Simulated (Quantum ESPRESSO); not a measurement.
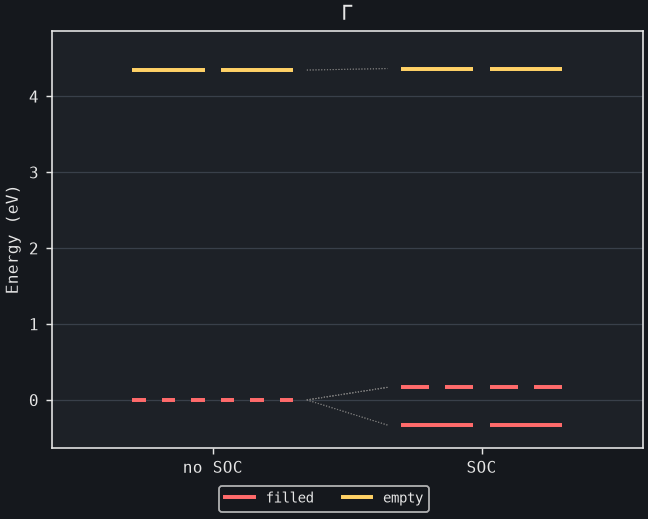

Levels at Γ, each bar one state with spin counted. Zero is the valence top without spin-orbit coupling, and the two sets are aligned on the mean of the six top valence states at Γ.

System: rocksalt RbBr, space group Fm-3m, 2 atoms in the primitive cell; cubic a = 6.854 Å. Run without spin-orbit coupling: PBE, SG15 PBE 1.2, 4×4×4 k mesh, 626 eV cutoff, Fermi-Dirac smearing of 0.05 eV (Quantum ESPRESSO 7.5). Run with it: PBE, PseudoDojo 0.4 FR PBE standard, 3×3×3 k mesh, 626 eV cutoff, Fermi-Dirac smearing of 0.05 eV (Quantum ESPRESSO 7.5). Neither carries moments.

> How does spin-orbit coupling split the valence top at Γ?

The threefold valence top at Γ (six states with spin) splits into a fourfold level on top and a twofold one 0.50 eV below it, the split-off level.

> What happens to the direct gaps?

The vertical gap goes from 4.35 to 4.20 eV at Γ. A third of the splitting is 0.17 eV, which accounts for the change at Γ: the fourfold level rises by about that much.

The two runs use different potential files, which adds a little to the differences. LDA, GGA and most meta-GGA functionals understate gaps. with SOC: the k mesh is coarse, so the values aren't converged.

Wall-clock times with 2 atoms in the input: PBE single point, 2.9 s on 4 MPI ranks of Arm Neoverse V1; PBE single point with spin-orbit coupling, 5.8 s on 2 MPI ranks of Arm Neoverse V2. Launch command of the longer: `OMP_NUM_THREADS=1 mpirun -n 2 pw.x -nk 2 -in pw.in > pw.out`. This isn't a like-for-like benchmark. The hosts were shared with other jobs.
